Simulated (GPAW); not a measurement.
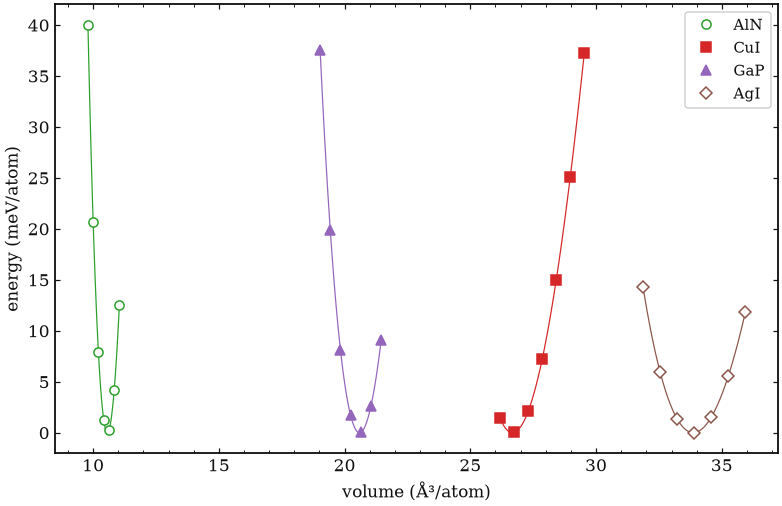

The figure shows the energy against volume, with one curve for each compound, for AgI, AlN, CuI and GaP (all in space group F-43m (No. 216)).

How it was computed, with GPAW 26.7.0: PAW DFT in plane waves, on a grid or in atomic orbitals, no spin polarisation; energies at scaled volumes of the given cell, shape and fractions fixed, counted from the fit's minimum, third-order Birch-Murnaghan fit. Level: PBEsol.

| setting | value |
| --- | --- |
| occupations | Fermi–Dirac |
| smearing width | 0.05 eV |
| potentials | PAW data sets made by gpaw setup for the functional |

Settings that differ: AlN: wave cutoff 800 eV, k mesh 10×10×10; CuI: wave cutoff 600 eV, k mesh 8×8×8; GaP: wave cutoff 600 eV, k mesh 8×8×8; AgI: wave cutoff 600 eV, k mesh 7×7×7.

> Order the curves by fitted equilibrium volume, smallest first.

AlN 10.564, GaP 20.592, CuI 26.675, AgI 33.868 Å³/atom.

> Order the curves by fitted bulk modulus, smallest first.

AgI 34.0, CuI 48.3, GaP 87.2, AlN 200.3 GPa.

Run times: 4 timed runs behind this (PBEsol equation of state; inputs of 2 atoms) took 92 s to 2.1 min of wall time each, on one thread of various AMD EPYC, Arm Neoverse and Intel Xeon processors. The hosts were shared with other jobs.
